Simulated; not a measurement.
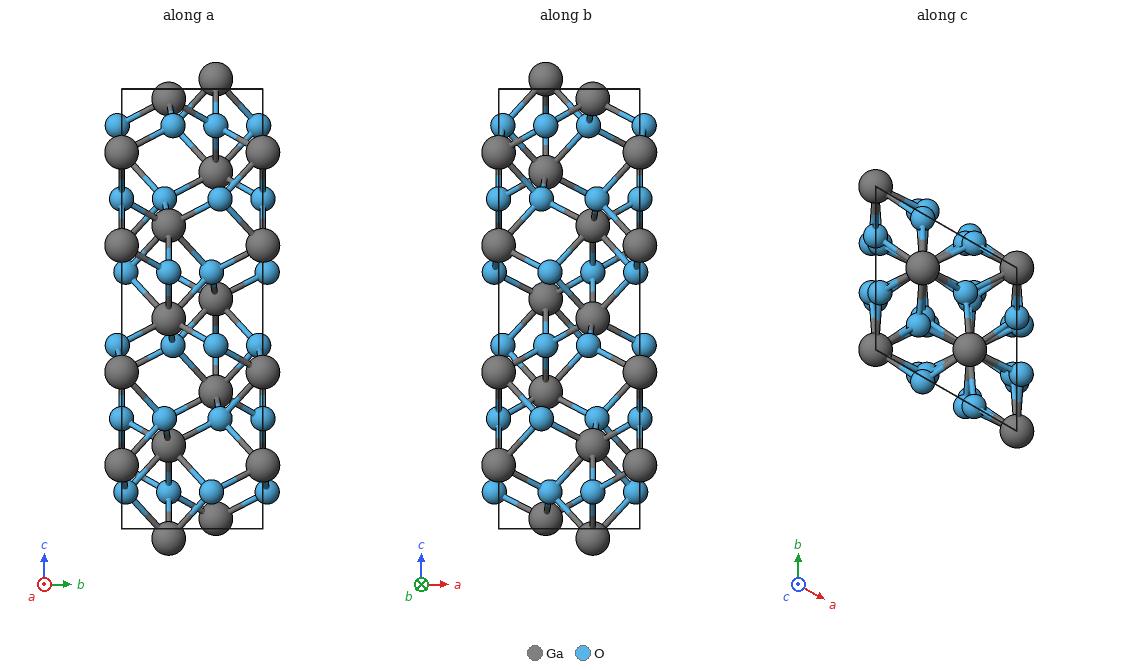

Shown here is a ball-and-stick view of the crystal, taken along the a axis, along the b axis and along the c axis. The frame is the conventional unit cell; atoms at its boundary are shown with their periodic copies.

Contacts drawn as bonds: Ga–O up to 2.44 Å (cut-off distances).

The composition is Ga₂O₃.

> Which known structure type is this?

Corundum.

> What are the neighbours of Ga?

Six O in a distorted octahedral arrangement.

> How many neighbours does O have, and of what kind?

Each O has four Ga.

> What kind of network do the bonds form?

The bonds build a three-dimensional framework.

It derives from a structure as deposited in the Crystallography Open Database. The geometry was optimised with DFT PBE, scalar-relativistic, plane waves, PAW.

Time and hardware: the PBE cell relaxation behind this (10 atoms in its input) took 2.1 min of wall time on one thread of Intel Xeon Platinum 8259CL (Skylake/Cascade Lake), with a peak memory of 0.49 GiB. The host was shared, and the program was a development build.
